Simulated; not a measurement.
**Single-point calculation, with input and output: WO3**

The run: single-point calculation of WO3 (P4/nmm, 8 atoms in the cell). Method and program: DFT PBE, scalar-relativistic, plane waves, PAW, no spin polarisation.

The structure derives from an entry of the Crystallography Open Database. Figures and captions count atoms from 1; the log counts them from 0 in places.

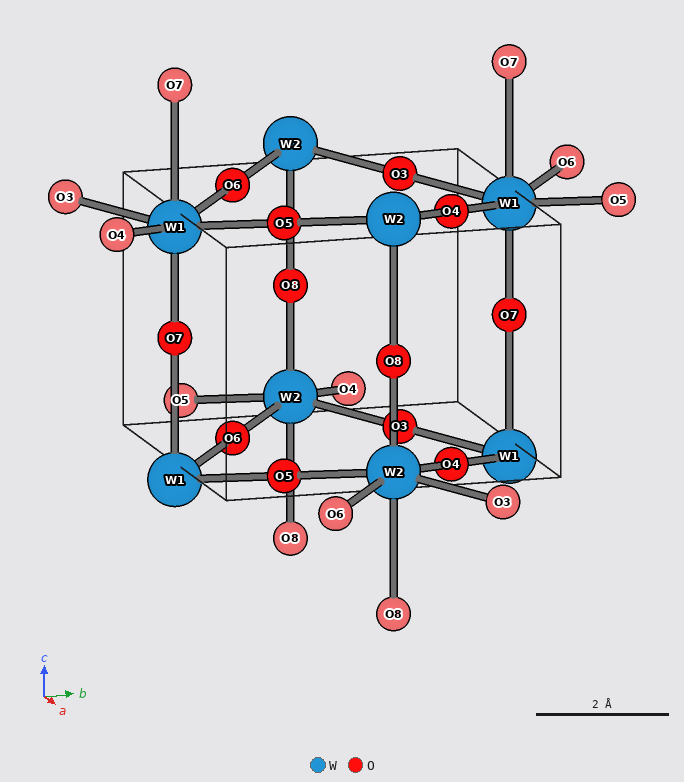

Fig. 1: The structure as given in the input (ball-and-stick view of the cell of the calculation, seen slightly off an axis; neighbours outside the cell are drawn fainter; atoms are numbered from 1 in the order of the input). An atom can appear more than once, as a periodic image.

## The input
```yaml
crystal:
  lattice:
    - [5.3031005217, 0.0, 0.0]
    - [0.0, 5.3031005217, 0.0]
    - [0.0, 0.0, 3.9348003871]
  atoms:
    - { symbol: W, position: [0.5, 0.0, 0.9336] }
    - { symbol: W, position: [0.0, 0.5, 0.0664] }
    - { symbol: O, position: [0.25, 0.75, 0.0] }
    - { symbol: O, position: [0.75, 0.75, 0.0] }
    - { symbol: O, position: [0.75, 0.25, 0.0] }
    - { symbol: O, position: [0.25, 0.25, 0.0] }
    - { symbol: O, position: [0.5, 0.0, 0.494] }
    - { symbol: O, position: [0.0, 0.5, 0.506] }
basis:
  ecutwfc: 420
kpoints:
  mp_grid: { grid: [4, 4, 4] }
hamiltonian:
  xc: pbe
scf:
  occupations: { method: gaussian, width: 0.1 }
output:
  forces: true
  stress: true
  eigenvalues: true
```

Machine: 4 threads of Arm Neoverse V2, 24 GiB of memory available, shared host.

Launched with:
```bash
dft run input.yaml --threads 4 --pin off --max-ram 9216MiB --backend cpu --events-out ev --progress --plain --runs-dir out
```

## Log
```
Engine: dft, aarch64-unknown-linux-gnu
Pseudopotentials: kind: paw
Pseudopotential: W, paw, valence charge 14, recommended cutoff 420 eV (normal), W.paw
Pseudopotential: O, paw, valence charge 6, recommended cutoff 420 eV (normal), O.paw
Functional definition: PBE
  parameter kappa = 0.804
  parameter beta = 0.06672455060314922
  exchange = pbe_x(kappa = kappa, mu = beta*pi^2/3)
  correlation = pbe_c(beta = beta)
Crystal: 8 atoms, lattice volume = 110.658 Å³
Basis set: ecut = 420 eV, 2141 PW (Γ), exchange–correlation on 72×72×54 points (8 copies of the dense FFT grid, shifted against one another)
Bands: 40, of which v1, the nominal top of the filled ones, is band 32 counted from 1 (31 counted from 0)
Symmetry: 16 space group operations
Space group: P4/nmm (ITA 129), of the structure as read, at distance tolerance 4.8e-5 Å
k-points: 18 of 64
Non-local potential: W, projectors of the file, l = 0: 3, l = 1: 2, l = 2: 2, l = 3: 1
Non-local potential: O, projectors of the file, l = 0: 2, l = 1: 2, l = 2: 1
PAW form: soft (Blöchl's): semilocal exchange-correlation on the pseudo side does not see the compensation charge
PAW one-centre angular grid: W, 590 points (default); XC on 64 Gauss nodes
PAW one-centre angular grid: O, 110 points (default); XC on 64 Gauss nodes
Initial density: superposition of atomic densities (neutral atoms: chi_scale 0, normalization atom), corrected by the library's trained network
Initial wavefunctions: pseudopotential atomic-orbital guess
Functional: x = pbe(κ = 0.804, μ = 0.2195149727645171), c = pbe(β = 0.06672455060314922)
SCF iter   1: F=—  HF=-24176.666696 eV  |F-HF|=—  |Δ(HF+E_count)|=         —  Δρ=2.87e-3  dr2=5.66e-3  ethr=1.77e-3  ⟨swp⟩=5.7  Hψ=2882  notcnv=0  defer=2
preconditioner: auto → Resta (q_TF=auto, 2.490 Å⁻¹)  ε∞=5.5  [insulator: Δε(μ)=0.654 eV  Ē_g=11.573 eV  σ=0.100 eV  W_gap=1.00  n_scr=30 (ndim 8)  ℏωp=24.5 eV  f_vac=0.199  D(μ)=0.00/eV (n_scr^D=0)  ε∞_Penn≈5.5]
SCF iter   2: F=—  HF=-24176.666839 eV  |F-HF|=—  |Δ(HF+E_count)|=   1.43e-4  Δρ=1.65e-3  dr2=1.46e-3  ethr=8.84e-6  ⟨swp⟩=2.0  Hψ=1402  notcnv=0  defer=3
SCF iter   3: F=—  HF=-24176.667052 eV  |F-HF|=—  |Δ(HF+E_count)|=   2.13e-4  Δρ=7.35e-4  dr2=4.60e-4  ethr=2.27e-6  ⟨swp⟩=2.2  Hψ=1051  notcnv=0
automatic band count: iteration 3 solves 39 bands in place of 40: the levels show a gap, and the empty bands left out lie too high to hold charge; the band table lists the bands solved (type scf.n_extra_bands for more)
SCF iter   4: F=—  HF=-24176.667134 eV  |F-HF|=—  |Δ(HF+E_count)|=   8.13e-5  Δρ=1.23e-4  dr2=1.61e-5  ethr=7.19e-7  ⟨swp⟩=2.7  Hψ=1247  notcnv=0
SCF iter   5: F=—  HF=-24176.666306 eV  |F-HF|=—  |Δ(HF+E_count)|=   8.28e-4  Δρ=6.53e-5  dr2=5.16e-6  ethr=2.52e-8  ⟨swp⟩=2.0  Hψ=1179  notcnv=0
SCF iter   6: F=—  HF=-24176.666306 eV  |F-HF|=—  |Δ(HF+E_count)|=   8.65e-7  Δρ=4.74e-5  dr2=1.93e-6  ethr=8.06e-9  ⟨swp⟩=2.0  Hψ=1114  notcnv=0
SCF iter   7: F=—  HF=-24176.666306 eV  |F-HF|=—  |Δ(HF+E_count)|=   1.64e-7  Δρ=8.98e-6  dr2=1.32e-7  ethr=3.01e-9  ⟨swp⟩=2.0  Hψ=1049  notcnv=0
SCF iter   8: F=-24176.666306 eV  HF=-24176.666306 eV  |F-HF|=4.64e-9  |Δ(HF+E_count)|=   9.58e-8  Δρ=2.06e-6  dr2=6.75e-9  ethr=1.56e-10  ⟨swp⟩=7.0  Hψ=2531  notcnv=0
SCF 1 converged in 8 iterations: F = -24176.666306 eV  dr2 = 6.75e-9
  greatest PAW one-centre occupation: 1.000 electrons in one spin orbital (limit 2), on the W atom at site 1 (counted from 0), in its partial waves of l = 0
SCF converged after 8 iterations
Free energy (F): -24176.666306 eV
Harris-Foulkes:  -24176.666306 eV  (|F-HF|=4.64e-9)
Internal energy: -24176.666306 eV  (E = F + TS)
E sigma→0 (E₀):  -24176.666306 eV
Entropy (-TS):   -0.000000 eV (-0.000 meV/atom)
Fermi energy:    6.521689 eV
--- Per-component energies (eV) ---
  E_band       = -700.280041
  E_kinetic    = 1944.692185
  E_local      = -5468.166140  (includes V_loc(G=0)·N_el)
  E_nonlocal   = 283.870770
  E_hartree    = 2018.218003
  E_xc         = -971.393808
  E_vxc        = -1035.011531  (∫ρ·V_xc dr)
  E_paw        = -18072.188357  (= ΣΔE_a)
  E_vpaw       = -462.113520  (= ΣTr[D̂ρ^β])
  E_aug_tail   = 0.014804  (compensation charges beyond the density's cutoff)
  E_ewald      = -3911.713763
  E_smearing   = -0.000000  (= −TS)
  E_closure    = -0.000000  (closes the sum)
  Σ components = -24176.666306   (vs F -24176.666306, Δ=0.00e0)
--- Forces (eV/Å), atoms counted from 1 ---
  atom   1  W      0.00000000     0.00000000     0.70298931
  atom   2  W      0.00000000     0.00000000    -0.70298931
  atom   3  O      0.00000000     0.00000000     0.00000000
  atom   4  O      0.00000000     0.00000000    -0.00000000
  atom   5  O      0.00000000     0.00000000    -0.00000000
  atom   6  O      0.00000000     0.00000000     0.00000000
  atom   7  O      0.00000000     0.00000000    -1.02977247
  atom   8  O      0.00000000     0.00000000     1.02977247
  max |Σ_I F_I| component: 2.22e-16 eV/Å
--- Stress (GPa, compression-positive) ---
        6.417215       0.000000       0.000000
        0.000000       6.417215       0.000000
        0.000000       0.000000      10.138486
  P = ⅓ Tr σ = 7.6576 GPa (76.576 kbar)
--- Band table (eV; the first three rows and the last of 18) ---
  k-point 0: bands = ["-68.4919", "-68.4914", "-32.8974", "-32.8929", "-32.8065", "-32.8065", "-32.7320", "-32.7320", "-12.3502", "-11.6362", "-11.5250", "-11.4310", "-10.3061", "-10.3061", "-0.9991", "-0.6811", "0.5411", "2.0853", "2.0853", "2.9299", "3.2214", "3.2214", "3.3125", "3.3125", "3.5855", "4.5492", "4.5492", "4.6168", "4.9614", "5.0506", "5.0506", "6.1906", "6.8424", "7.8483", "7.8483", "11.1987", "11.2341", "11.2341", "11.6783"]
  k-point 1: bands = ["-68.4919", "-68.4914", "-32.9212", "-32.9163", "-32.8051", "-32.8051", "-32.7309", "-32.7309", "-12.1861", "-11.5172", "-11.1464", "-11.0915", "-10.2971", "-10.2971", "-0.9980", "-0.6849", "0.5819", "1.0775", "1.1478", "1.1478", "1.5044", "2.9272", "2.9272", "3.4506", "3.4506", "4.1373", "4.8470", "5.0318", "5.0318", "5.2119", "5.2119", "6.1946", "6.8498", "9.0468", "9.0468", "11.4883", "11.4883", "11.6747", "11.8023"]
  k-point 2: bands = ["-68.4918", "-68.4913", "-32.9449", "-32.9396", "-32.8038", "-32.8038", "-32.7298", "-32.7298", "-12.0877", "-11.5093", "-10.6236", "-10.5497", "-10.2880", "-10.2880", "-0.9972", "-0.7787", "-0.3419", "-0.3158", "0.6021", "0.6021", "0.6232", "2.5626", "2.5626", "3.4231", "3.4231", "3.8876", "4.7379", "5.0430", "5.0430", "5.8339", "5.8339", "6.1979", "6.8563", "10.1339", "10.1339", "11.6705", "11.8005", "11.9104", "11.9104"]
  k-point 17: bands = ["-68.4915", "-68.4915", "-32.9422", "-32.9422", "-32.8083", "-32.8083", "-32.7257", "-32.7257", "-11.7737", "-11.7737", "-10.5846", "-10.5846", "-10.3288", "-10.3288", "-0.8746", "-0.8746", "-0.3679", "-0.3679", "0.5389", "0.5389", "2.6046", "2.6046", "2.6079", "2.6079", "3.8275", "3.8275", "4.1790", "4.1790", "4.3561", "4.3561", "5.8068", "5.8068", "10.1609", "10.1609", "10.3141", "10.3141", "11.9010", "11.9010", "13.1199"]
```

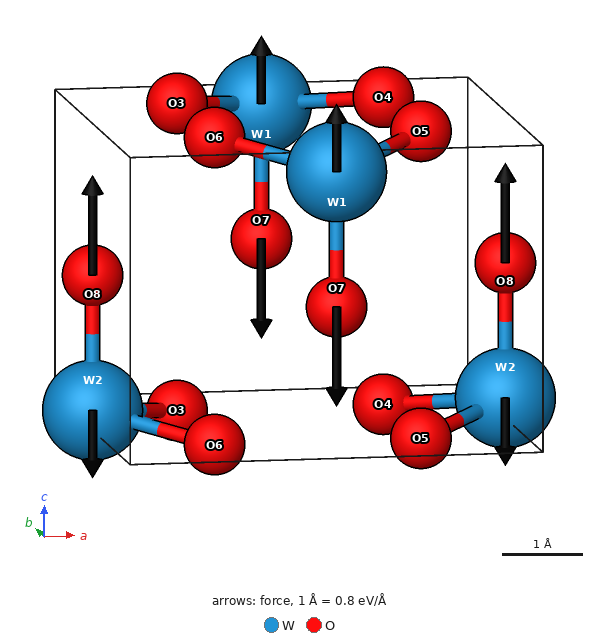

Fig. 2: Forces on the atoms as black arrows (ball-and-stick view of the cell of the calculation, seen slightly off an axis; atoms are numbered from 1 in the order of the input). The largest act on O7, O8 (1.03 eV/Å); W1, W2 (0.70 eV/Å). The geometry is not a stationary point of this energy.

## Summary

- outcome: converged
- space group (tolerance 0.01 Å): P4/nmm (129)
- electrons treated: 64
- free energy: −24176.6663 eV
- Fermi energy: 6.522 eV
- gap on the k-point mesh: 0.64 eV
- pressure: 7.66 GPa
- largest force (length of the vector): 1.030 eV/Å
- wall time: 1.3 s (CPU time 4.6 s)
- peak memory: 0.43 GiB

Spin–orbit coupling is left out, which matters for W. The cell is under a pressure of 7.7 GPa at this level, so it is not at its equilibrium volume.
